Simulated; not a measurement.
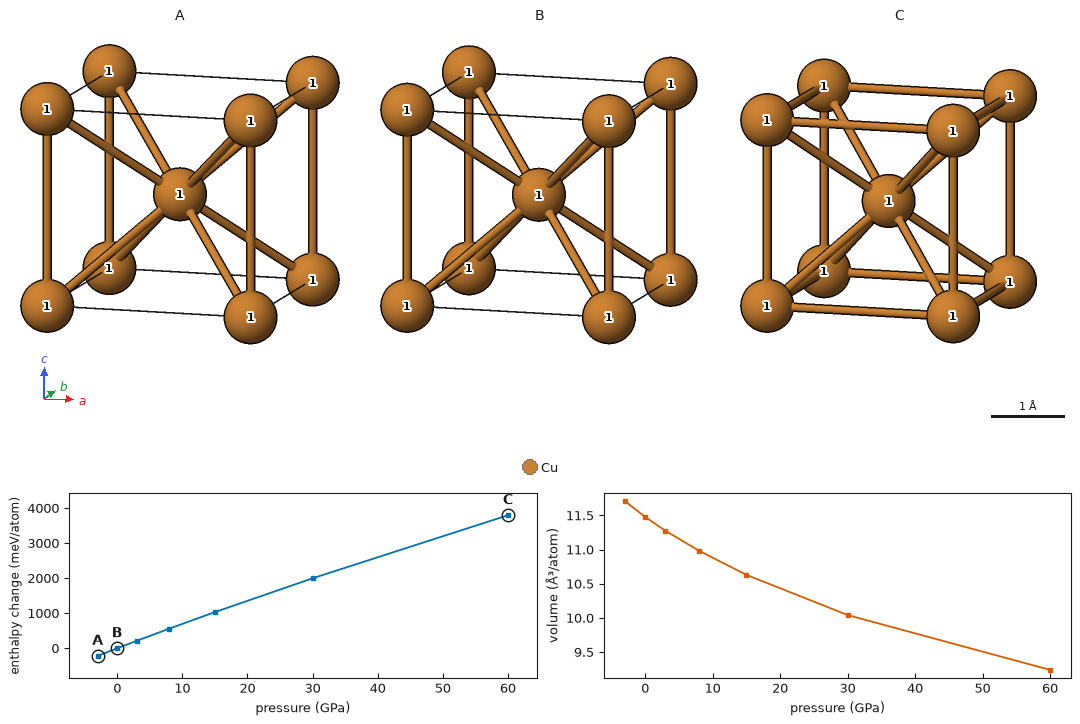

Members of a series of calculations on a crystal of Cu (set up in I4/mmm), marked on the first curve. The picture is a ball-and-stick view of the conventional cell (2 times the calculation's cell), seen slightly off an axis. Lengths and directions refer to the drawn axes.

Method: DFT r2SCAN, scalar-relativistic, plane waves, PAW. Set-up: plane-wave cutoff 500 eV; occupations gaussian; smearing width 0.1 eV; no spin polarisation. The k-mesh is chosen for each cell (20×20×20, 22×22×22).

### Describe the series.

The structure is relaxed at several pressures. A (pressure −3.0 GPa): enthalpy change −217 meV/atom, volume 11.71 Å³ per atom. B (pressure 0.0 GPa): enthalpy change 0.0 meV/atom, volume 11.48 Å³ per atom. C (pressure 60.0 GPa): enthalpy change 3797 meV/atom, volume 9.24 Å³ per atom. The rest compares A with C. Cell: a = b 2.918 → 2.669 Å (−8.5 %), c 2.750 → 2.594 Å (−5.7 %). Volume −21.1 %. Some distances before and after: Cu–Cu 2.918 → 2.669 Å, Cu–Cu 2.480 → 2.290 Å, Cu–Cu 2.750 → 2.594 Å.

Cost: 7 of the runs behind this took 42 to 90 s of wall time each (median 57 s), on one thread of Arm Neoverse V2 or Intel Xeon Platinum 8488C (Sapphire Rapids). Of these: r2SCAN cell relaxation, 42 s. The hosts were shared, and the program was a development build.
